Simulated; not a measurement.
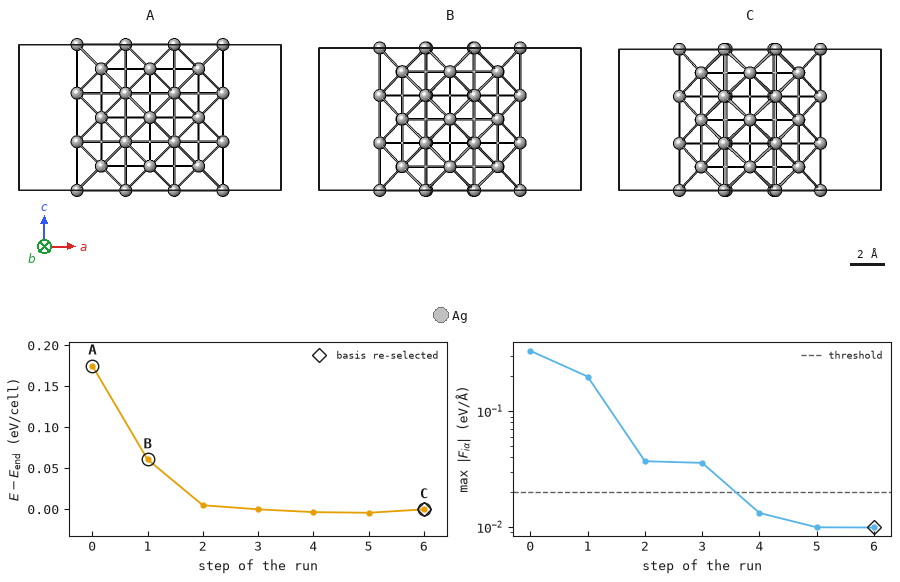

Frames of a relaxation of a wire of composition Ag, marked on the history of the run. A ball-and-stick model of the 3 repeat of the cell, with the vacuum cut short, seen along the b axis.

Case: wire along [1 1 0], 15 atoms a period.

Computed with DFT PBE, scalar-relativistic, plane waves, PAW. Set-up: plane-wave cutoff 420 eV; k-point mesh 1 × 1 × 18; occupations gaussian; smearing width 0.05 eV; no spin polarisation; cell relaxed at fixed a, b, alpha, beta, gamma; force threshold 0.02 eV/Å; at most 45 steps.

**What happens along the run?**

The largest moves relative to the structure's centre, 0.14 Å, are those of Ag atoms. Along the periodic axis the drawn cell goes c 8.797 → 8.510 Å (−3.3 %). Among the contacts that change: Ag–Ag 2.932 → 3.118 Å, Ag–Ag 2.932 → 2.826 Å, Ag–Ag 2.932 → 2.848 Å, Ag–Ag 2.932 → 2.885 Å. Among the angles between lasting bonds that change: Ag–Ag–Ag 60.0° → 66.4°, Ag–Ag–Ag 90.0° → 95.4°. Over 5 accepted moves (6 points after the start) the energy falls by 0.175 eV per cell of the calculation. The largest force component goes from 0.33 to 0.0099 eV/Å. The SCF was repeated once at an unchanged geometry on a basis and grid sized afresh for the cell, which shifted the energy by 4.2 meV per cell of the calculation at most. Energy changes below include the shifts from bases selected anew. From step 0 to 1: Ag atoms move most (0.17 Å), energy −0.115 eV per cell of the calculation. From step 1 to 6: Ag atoms move most (0.14 Å), energy −61.0 meV per cell of the calculation.

```json
{"step": "0", "E − E(0), meV/atom": "0.00", "largest force component, eV/Å": "0.3325", "note": ""}
{"step": "1", "E − E(0), meV/atom": "-7.64", "largest force component, eV/Å": "0.1994", "note": ""}
{"step": "2", "E − E(0), meV/atom": "-11.36", "largest force component, eV/Å": "0.0371", "note": ""}
{"step": "3", "E − E(0), meV/atom": "-11.70", "largest force component, eV/Å": "0.0358", "note": ""}
{"step": "4", "E − E(0), meV/atom": "-11.92", "largest force component, eV/Å": "0.0132", "note": ""}
{"step": "5", "E − E(0), meV/atom": "-11.98", "largest force component, eV/Å": "0.0100", "note": ""}
{"step": "6", "E − E(0), meV/atom": "-11.70", "largest force component, eV/Å": "0.0099", "note": "same geometry, new basis"}
```

Time and hardware: the PBE cell relaxation behind this (15 atoms in its input) took 6.2 min on 4 threads of Intel Xeon Platinum 8488C (Sapphire Rapids), with a peak memory of 3.8 GiB. Command: `dft run input.yaml --threads 4 --pin off --max-ram 11264MiB --backend cpu --events-out ev --progress --plain --runs-dir out`. The host was shared, and the program was a development build.
